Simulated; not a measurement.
System: Si₂W, space group I4/mmm (No. 139).

Structure:
```cif
data_structure
_symmetry_space_group_name_H-M 'P 1'
_symmetry_Int_Tables_number 1
_cell_length_a 4.5478
_cell_length_b 4.5478
_cell_length_c 4.5478
_cell_angle_alpha 138.641
_cell_angle_beta 138.641
_cell_angle_gamma 59.923
_cell_volume 40.65
loop_
_atom_site_label
_atom_site_type_symbol
_atom_site_fract_x
_atom_site_fract_y
_atom_site_fract_z
_atom_site_occupancy
Si1 Si 0.33300 0.33300 0.00000 1
Si2 Si 0.66700 0.66700 0.00000 1
W1 W 0.00000 0.00000 0.00000 1
```

Input of one of the runs behind the figure:
```
crystal:
  lattice:
    - [-1.606, 1.606, 3.94]
    - [1.606, -1.606, 3.94]
    - [1.606, 1.606, -3.94]
  atoms:
    - { symbol: Si, position: [0.333, 0.333, 0.0] }
    - { symbol: Si, position: [0.667, 0.667, 0.0] }
    - { symbol: W, position: [0.0, 0.0, 0.0] }
kpoints:
  mp_grid: { grid: [18, 18, 18] }
  band_path:
    path:
      - [0.0, 0.0, 0.0]
      - [0.0, 0.0, 0.5]
      - [0.25, 0.25, 0.25]
      - [0.0, 0.5, 0.0]
      - [0.0, 0.0, 0.0]
      - [0.5, 0.5, -0.5]
      - [0.2915373367, 0.7084626633, -0.2915373367]
      - [-0.2915373367, 0.2915373367, 0.2915373367]
      - [0.0, 0.0, 0.0]
    npoints: 14
scf:
  occupations: { method: fermi_dirac, width: 0.03 }
hamiltonian:
  xc: pbesol
  pseudopotentials: { kind: paw }
output:
  forces: true
  stress: true
  eigenvalues: true
  efg: { contact_densities: true }
  populations: true
  bader: true
  dos: { projected: true, de: 0.2, e_range: [-14, 8] }
  write_density: true
  write_potential: true
  elf: true
  volumetric_format: npy
```

Command:
```bash
dft run input.yaml --threads 1 --pin off --max-ram 4096MiB --backend cpu --events-out ev --progress --plain --runs-dir out
```

How it was computed, with an electronic-structure code: periodic Kohn-Sham DFT of a crystal at fixed atoms, scaled to the stated factor times the given cell; pressure positive in compression. Level: PBEsol.

```tsv
setting	value
method	frozen-core PAW
relativity	scalar
k mesh	18×18×18
occupations	Fermi–Dirac
smearing width	0.03 eV
wave cutoff	420 eV
PAW set	soft_2
```

V(given) is 13.55 Å³/atom.

What does the calculation give for the pressure against V/V(given)? The V/V(given) takes the values 0.94, 0.98, 1.00, 1.01, 1.04.

The pressure falls from 12.1 GPa at V/V(given) 0.94 to −11.4 GPa at 1.04, and changes sign near 0.98. The volume at zero pressure from a fit of the pressures is 13.3 Å³/atom. The bulk modulus from that fit is 237 GPa.

```csv
V/V(given),pressure (GPa)
0.94,12.1
0.98,1.1
1.00,-3.5
1.01,-5.7
1.04,-11.4
```

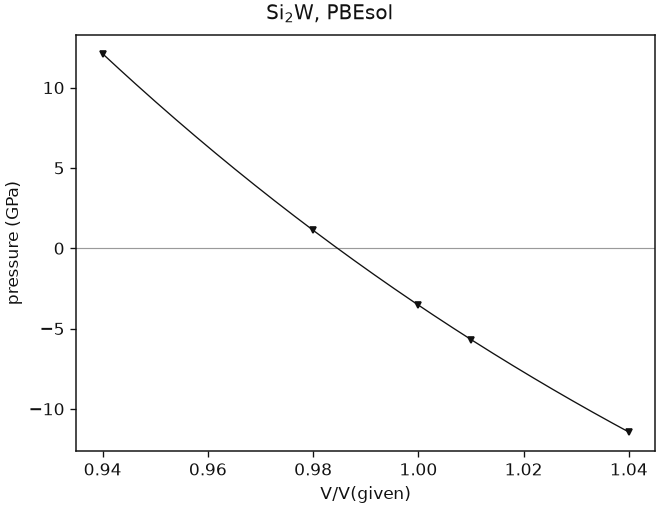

Note: PAW files made with PBE; field gradient without spin-orbit coupling on heavy atoms; no gap: field gradients move with the k mesh; no spin-orbit coupling on heavy atoms; the atomic fractions, and in a volume scan the shape, are frozen while scaling, which makes layered, chain and framework solids too stiff.

Cost: 5 timed runs behind this (inputs of 3 atoms) needed 16 to 75 s of wall time each (median 23 s), on one thread of Intel Xeon Platinum 8259CL (Skylake/Cascade Lake). The hosts were shared with other jobs. The program was a development build.
